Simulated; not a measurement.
**Ti3Al5: a changed input and its effect**

System: Ti3Al5 (8 atoms in the cell).
Method of the first run: DFT PBEsol, scalar-relativistic, plane waves, PAW, no spin polarisation.

The structure derives from a Materials Project entry. Text and figures count atoms from 1; the logs count them from 0 in places.

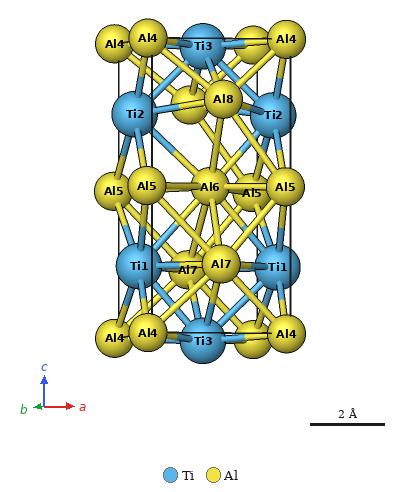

The input geometry (ball-and-stick view of the cell of the calculation, seen at an oblique angle; atoms are numbered from 1 in the order of the input). An atom can appear more than once, as a periodic image.

## The input, the first run
```yaml
crystal:
  lattice:
    - [3.8854354518, 0.0, 0.0]
    - [0.0, 4.0017892621, 0.0]
    - [0.0, 0.0, 8.052437224]
  atoms:
    - { symbol: Ti, position: [0.0286029901, 0.5090648749, 0.2349882138] }
    - { symbol: Ti, position: [-0.0108197162, 0.4747248832, 0.7498584954] }
    - { symbol: Ti, position: [0.4877519608, 0.4971284721, -0.0171754853] }
    - { symbol: Al, position: [-0.0150234727, 0.0585418775, 0.0001935915] }
    - { symbol: Al, position: [-0.0363733037, 0.001660693, 0.4981927621] }
    - { symbol: Al, position: [0.5309475785, 0.4598242162, 0.5062606259] }
    - { symbol: Al, position: [0.5000205758, -0.0002209528, 0.2341433341] }
    - { symbol: Al, position: [0.5148933875, -0.0007240641, 0.7935384626] }
basis:
  ecutwfc: 420
kpoints:
  mp_grid: { grid: [10, 10, 6] }
hamiltonian:
  xc: pbesol
scf:
  occupations: { method: gaussian, width: 0.15 }
output:
  forces: true
  stress: true
  eigenvalues: true
```

Command:
```bash
dft run input.yaml --threads 2 --pin off --max-ram 5120MiB --backend cpu --events-out ev --progress --plain --runs-dir out
```

Hardware: 2 threads of Arm Neoverse V2, 24 GiB of memory available, shared host.

## Output, shortened to warnings, some set-up lines, iterations and results (the first run)
```
Basis set: ecut = 420 eV, 2447 PW (Γ), exchange–correlation on 54×54×108 points (8 copies of the dense FFT grid, shifted against one another)
Symmetry: 1 space group operations
k-points: 304 of 600 (time reversal used)
Initial density: superposition of atomic densities (neutral atoms: chi_scale 0, normalization atom), corrected by the library's trained network
[...]
SCF iter   1: F=—  HF=-10046.311030 eV  |F-HF|=—  |Δ(HF+E_count)|=         —  Δρ=5.75e-3  dr2=8.91e-2  ethr=1.77e-3  ⟨swp⟩=6.3  Hψ=47161  notcnv=0
SCF iter   2: F=—  HF=-10046.302722 eV  |F-HF|=—  |Δ(HF+E_count)|=   8.31e-3  Δρ=2.88e-3  dr2=2.70e-2  ethr=1.75e-4  ⟨swp⟩=1.0  Hψ=12768  notcnv=0
SCF iter   3: F=—  HF=-10046.299499 eV  |F-HF|=—  |Δ(HF+E_count)|=   3.22e-3  Δρ=4.44e-4  dr2=5.59e-4  ethr=5.30e-5  ⟨swp⟩=2.2  Hψ=11334  notcnv=0
SCF iter   4: F=—  HF=-10046.299419 eV  |F-HF|=—  |Δ(HF+E_count)|=   8.05e-5  Δρ=1.14e-4  dr2=2.89e-5  ethr=1.10e-6  ⟨swp⟩=2.0  Hψ=12944  notcnv=0
SCF iter   5: F=—  HF=-10046.299350 eV  |F-HF|=—  |Δ(HF+E_count)|=   6.90e-5  Δρ=3.16e-5  dr2=2.00e-6  ethr=5.67e-8  ⟨swp⟩=2.5  Hψ=16658  notcnv=0  defer=3
SCF iter   6: F=—  HF=-10046.299349 eV  |F-HF|=—  |Δ(HF+E_count)|=   3.51e-7  Δρ=1.16e-5  dr2=2.37e-7  ethr=3.93e-9  ⟨swp⟩=2.7  Hψ=16962  notcnv=0  defer=3
SCF iter   7: F=-10046.299349 eV  HF=-10046.299349 eV  |F-HF|=6.20e-9  |Δ(HF+E_count)|=   4.98e-8  Δρ=2.35e-6  dr2=8.62e-9  ethr=1.96e-10  ⟨swp⟩=9.0  Hψ=40923  notcnv=0
SCF 1 converged in 7 iterations: F = -10046.299349 eV  dr2 = 8.62e-9
SCF converged after 7 iterations
Free energy (F): -10046.299349 eV
Harris-Foulkes:  -10046.299349 eV  (|F-HF|=6.20e-9)
Internal energy: -10046.238872 eV  (E = F + TS)
E sigma→0 (E₀):  -10046.269111 eV
Entropy (-TS):   -0.060477 eV (-7.560 meV/atom)
Fermi energy:    10.654051 eV
--- Per-component energies (eV) ---
  E_band       = -470.626889
  E_kinetic    = 944.411795
  E_local      = -3792.658136  (includes V_loc(G=0)·N_el)
  E_nonlocal   = 84.762034
  E_hartree    = 1671.833470
  E_xc         = -491.869181
  E_vxc        = -516.443717  (∫ρ·V_xc dr)
  E_paw        = -5344.875830  (= ΣΔE_a)
  E_vpaw       = -534.360224  (= ΣTr[D̂ρ^β])
  E_aug_tail   = 0.000335  (compensation charges beyond the density's cutoff)
  E_ewald      = -3118.357208
  E_core_change = 0.513848  (= ΣΔE_core)
  E_smearing   = -0.060477  (= −TS)
  E_closure    = -0.000000  (closes the sum)
  Σ components = -10046.299349   (vs F -10046.299349, Δ=0.00e0)
--- Forces (eV/Å), atoms counted from 1 ---
  atom   1  Ti    -1.10500132    -0.01199152     1.99940790
  atom   2  Ti     0.72490451     1.25151535    -1.49792522
  atom   3  Ti     0.37189224     0.87984309     1.94306493
  atom   4  Al     0.68151225    -2.03179279     0.45404213
  atom   5  Al     1.35161691    -0.83462959    -0.01832473
  atom   6  Al    -1.39014142     0.94654437    -0.34648356
  atom   7  Al     0.27093817     0.20039671     0.11401654
  atom   8  Al    -0.90571516    -0.39987133    -2.64778669
  max |Σ_I F_I| component: 1.43e-5 eV/Å
--- Stress (GPa, compression-positive) ---
        4.586208      -0.647163       0.904200
       -0.647163       6.080109       0.031501
        0.904200       0.031502       4.337940
  P = ⅓ Tr σ = 5.0014 GPa (50.014 kbar)
```

The input of the second run differs as follows (lines with − go, lines with + come):
```diff
-basis:
-  ecutwfc: 420
-  mp_grid: { grid: [10, 10, 6] }
+  mp_grid: { grid: [7, 7, 4] }
+accuracy: low
```

What does this change do to the results?

The free energy of the second run is 0.04 meV per atom lower, the joint effect of these numerical settings. The number of SCF iterations is the same. The irreducible k-points go from 304 to 99. On the same kind of shared host the second run took about 0.34 times as long.

## Output, shortened to warnings, some set-up lines, iterations and results (the second run)
```
Basis set: ecut = 420 eV, 2447 PW (Γ), exchange–correlation on 54×54×108 points (8 copies of the dense FFT grid, shifted against one another)
Symmetry: 1 space group operations
k-points: 99 of 196 (time reversal used)
Initial density: superposition of atomic densities (neutral atoms: chi_scale 0, normalization atom), corrected by the library's trained network
[...]
SCF iter   1: F=—  HF=-10046.310349 eV  |F-HF|=—  |Δ(HF+E_count)|=         —  Δρ=5.51e-3  dr2=8.44e-2  ethr=1.77e-3  ⟨swp⟩=6.2  Hψ=15286  notcnv=0
SCF iter   2: F=—  HF=-10046.302819 eV  |F-HF|=—  |Δ(HF+E_count)|=   7.53e-3  Δρ=2.78e-3  dr2=2.62e-2  ethr=1.65e-4  ⟨swp⟩=1.0  Hψ=4158  notcnv=0
SCF iter   3: F=—  HF=-10046.299848 eV  |F-HF|=—  |Δ(HF+E_count)|=   2.97e-3  Δρ=4.27e-4  dr2=5.44e-4  ethr=5.13e-5  ⟨swp⟩=2.1  Hψ=3606  notcnv=0
SCF iter   4: F=—  HF=-10046.299770 eV  |F-HF|=—  |Δ(HF+E_count)|=   7.76e-5  Δρ=1.05e-4  dr2=2.60e-5  ethr=1.07e-6  ⟨swp⟩=2.0  Hψ=4210  notcnv=0
SCF iter   5: F=—  HF=-10046.299701 eV  |F-HF|=—  |Δ(HF+E_count)|=   6.96e-5  Δρ=3.01e-5  dr2=1.67e-6  ethr=5.10e-8  ⟨swp⟩=2.4  Hψ=5158  notcnv=0
SCF iter   6: F=—  HF=-10046.299701 eV  |F-HF|=—  |Δ(HF+E_count)|=   3.14e-7  Δρ=1.07e-5  dr2=1.91e-7  ethr=3.27e-9  ⟨swp⟩=2.5  Hψ=5245  notcnv=0
SCF iter   7: F=-10046.299700 eV  HF=-10046.299701 eV  |F-HF|=4.74e-9  |Δ(HF+E_count)|=   4.19e-8  Δρ=2.12e-6  dr2=6.86e-9  ethr=1.96e-10  ⟨swp⟩=9.0  Hψ=13168  notcnv=0
SCF 1 converged in 7 iterations: F = -10046.299700 eV  dr2 = 6.86e-9
SCF converged after 7 iterations
Free energy (F): -10046.299700 eV
Harris-Foulkes:  -10046.299701 eV  (|F-HF|=4.74e-9)
Internal energy: -10046.235754 eV  (E = F + TS)
E sigma→0 (E₀):  -10046.267727 eV
Entropy (-TS):   -0.063947 eV (-7.993 meV/atom)
Fermi energy:    10.645323 eV
--- Per-component energies (eV) ---
  E_band       = -470.688290
  E_kinetic    = 944.407650
  E_local      = -3792.591339  (includes V_loc(G=0)·N_el)
  E_nonlocal   = 84.761268
  E_hartree    = 1671.769547
  E_xc         = -491.864282
  E_vxc        = -516.437680  (∫ρ·V_xc dr)
  E_paw        = -5344.875573  (= ΣΔE_a)
  E_vpaw       = -534.362511  (= ΣTr[D̂ρ^β])
  E_aug_tail   = 0.000335  (compensation charges beyond the density's cutoff)
  E_ewald      = -3118.357208
  E_core_change = 0.513848  (= ΣΔE_core)
  E_smearing   = -0.063947  (= −TS)
  E_closure    = -0.000000  (closes the sum)
  Σ components = -10046.299700   (vs F -10046.299700, Δ=0.00e0)
--- Forces (eV/Å), atoms counted from 1 ---
  atom   1  Ti    -1.10452104     0.01513417     2.00636069
  atom   2  Ti     0.72693460     1.26039622    -1.50236977
  atom   3  Ti     0.37302398     0.88081212     1.92846417
  atom   4  Al     0.67459537    -2.05377872     0.45680245
  atom   5  Al     1.35046389    -0.84209787    -0.01794714
  atom   6  Al    -1.38533026     0.95179394    -0.34948973
  atom   7  Al     0.26867512     0.19291975     0.10532793
  atom   8  Al    -0.90383540    -0.40516743    -2.62713712
  max |Σ_I F_I| component: 1.22e-5 eV/Å
--- Stress (GPa, compression-positive) ---
        4.625169      -0.659867       0.894958
       -0.659867       6.011124      -0.005456
        0.894958      -0.005456       4.311807
  P = ⅓ Tr σ = 4.9827 GPa (49.827 kbar)
```

## The two runs side by side

```tsv
quantity	the first run	the second run
outcome	converged	converged
free energy per atom (eV)	−1255.7874	−1255.7875
energy per atom, smearing taken to zero (eV)	−1255.7836	−1255.7835
gap on the mesh (eV)	0.00	0.00
pressure (GPa)	5.00	4.98
largest force (eV/Å)	2.827	2.808
SCF iterations	7	7
irreducible k-points	304	99
plane waves at Γ	2447	2447
wall time (shared host)	54 s	18 s
```

For the first run: The cell is under a pressure of 5.0 GPa at this level, so it is not at its volume of zero pressure. For the second run: These settings are looser than, or depart from, a standard set-up, so the numbers are not reference values for this system. The input asks for low accuracy.
